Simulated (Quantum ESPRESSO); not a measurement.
## A series of single points on LiTaO₃

System: LiTaO₃ (10 atoms in the cell).
Method: Kohn-Sham DFT of a periodic cell, PBEsol, GBRV 1.5 PBEsol, no spin polarisation (Quantum ESPRESSO 7.5).

The 7 runs differ only in the geometry, by an even scaling of the cell at fixed fractional positions. The structure derives from an entry of the Crystallography Open Database.

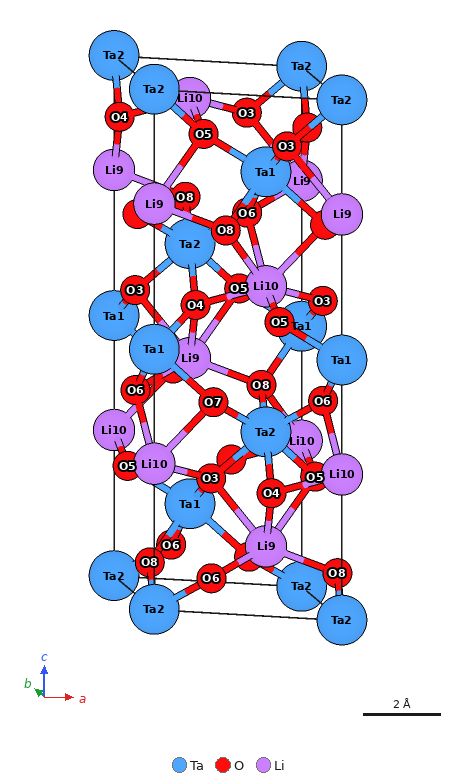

Figure 1. The structure of run 4 (ball-and-stick view of the cell 3 times as large as that of the calculation, set on its symmetry axes, seen slightly off an axis; atoms are numbered from 1 in the order of the input). An atom can appear more than once, as a periodic image.

## Input of run 4
```
&CONTROL
  calculation = 'scf'
  prefix = 'pwscf'
  outdir = './tmp'
  pseudo_dir = './pseudo'
  tstress = .true.
  disk_io = 'nowf'
/
&SYSTEM
  ibrav = 0
  nat = 10
  ntyp = 3
  ecutwfc = 56
  ecutrho = 448
  nbnd = 45
  occupations = 'smearing'
  smearing = 'fd'
  degauss = 0.00367493
/
&ELECTRONS
  conv_thr = 2d-09
  electron_maxstep = 120
  mixing_beta = 0.5
/
ATOMIC_SPECIES
Ta   180.9479 ta_pbesol_v1.uspp.F.UPF
O     15.9990 o_pbesol_v1.2.uspp.F.UPF
Li     6.9400 li_pbesol_v1.4.uspp.F.UPF
CELL_PARAMETERS angstrom
   2.5770000000    1.4878316437    4.5943333333
  -2.5770000000    1.4878316437    4.5943333333
   0.0000000000   -2.9756632874    4.5943333333
ATOMIC_POSITIONS crystal
Ta     0.4991000000    0.4991000000    0.4991000000
Ta     0.9991000000    0.9991000000    0.9991000000
O      0.1363000000    0.7735700000    0.3807300000
O      0.7735700000    0.3807300000    0.1363000000
O      0.3807300000    0.1363000000    0.7735700000
O      0.8807300000    0.2735700000    0.6363000000
O      0.6363000000    0.8807300000    0.2735700000
O      0.2735700000    0.6363000000    0.8807300000
Li     0.2192000000    0.2192000000    0.2192000000
Li     0.7192000000    0.7192000000    0.7192000000
K_POINTS automatic
6 6 6 0 0 0
```

Command:
```bash
OMP_NUM_THREADS=1 mpirun -n 2 pw.x -nk 2 -in pw.in > pw.out
```

Run 3 differs from it as follows:
```diff
-   2.5770000000    1.4878316437    4.5943333333
-  -2.5770000000    1.4878316437    4.5943333333
-   0.0000000000   -2.9756632874    4.5943333333
+   2.5597041769    1.4778458956    4.5634979523
+  -2.5597041769    1.4778458956    4.5634979523
+   0.0000000000   -2.9556917911    4.5634979523
```

## Results, with one run withheld

```tsv
run	volume per atom (Å³)	free energy per atom, from the lowest run given (meV)	pressure (GPa)	gap on the mesh (eV)
1	9.935	32.24	16.69	4.11
2	10.146	14.08	10.57	4.02
3	10.358	?	?	?
4	10.569	0.00	0.12	3.84
5	10.781	2.60	−4.33	3.76
6	10.992	10.76	−8.32	3.68
7	11.203	23.92	−11.90	3.59
```

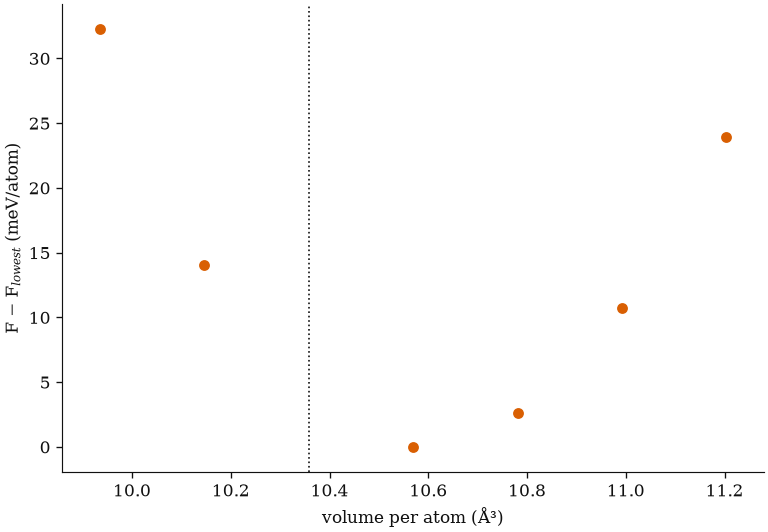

Figure 2. Free energy per atom of the runs given; the dotted line marks run 3.

Estimate the energy of run 3 from the others.

A cubic polynomial in V^(−2/3) (the Birch–Murnaghan form), fitted to the 6 runs given, misses them by at most 0.01 meV per atom. With x = V^(−2/3) − 0.20739 Å⁻², it reads F = −0.022952 − 61.969 x + 4.0264e+05 x² + 3.5624e+05 x³ (meV per atom). At run 3 it gives 3.57 meV per atom, and the run itself gives 3.59. The slope of the fit gives a pressure −dF/dV of 5.24 GPa there, and the run prints 5.06 GPa. The two needn't agree exactly: the fit is approximate, and the printed stress carries an error of its own. The fit has its minimum at 10.582 Å³ per atom, where V d²F/dV² gives 233 GPa. Cell shape and fractional positions are held, so this is the stiffness under even scaling; the relaxed bulk modulus wasn't computed. The gap on the mesh goes, without turning, from 4.11 eV in run 1 to 3.59 eV in run 7; run 3 has 3.93 eV. These are gaps of this functional on this mesh, which can miss the band edges; they aren't the measured gap.

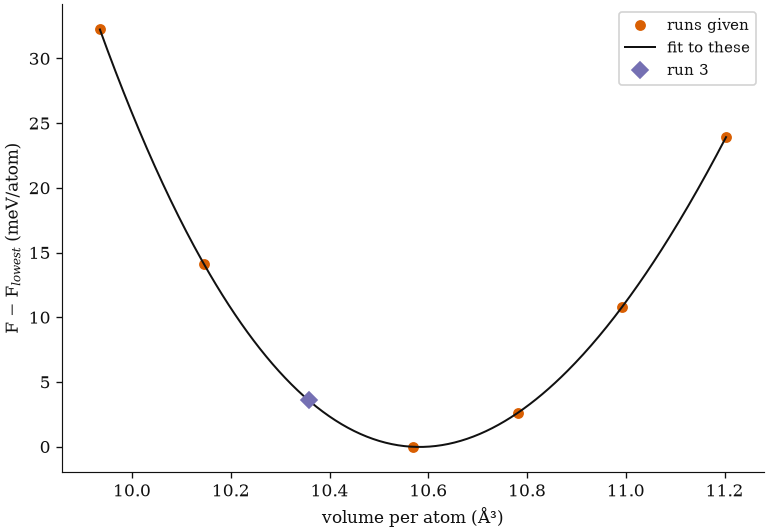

Figure 3. The fit and the withheld run.

## Some lines of the output (run 3)
```
[...]
     total energy              =    -505.73724452 Ry
     total energy              =    -506.50119004 Ry
     total energy              =    -506.75528691 Ry
     total energy              =    -506.76322237 Ry
     total energy              =    -506.76307915 Ry
     total energy              =    -506.76319466 Ry
     total energy              =    -506.76319522 Ry
     total energy              =    -506.76319619 Ry
     total energy              =    -506.76319624 Ry
     the Fermi energy is    10.0581 ev
!    total energy              =    -506.76319624 Ry
     The total energy is F=E-TS. E is the sum of the following terms:
     Computing stress (Cartesian axis) and pressure
          total   stress  (Ry/bohr**3)                   (kbar)     P=       50.63
```

Notes on the run: negative rho. Spin–orbit coupling is left out, which matters for Ta.

Cost: 7 timed runs behind this (PBEsol single point; inputs of 10 atoms) took 40 to 49 s of wall time each (median 42 s), on 2 MPI ranks of AMD EPYC 9R45 (Zen 5). The hosts were shared, so the times are rough.
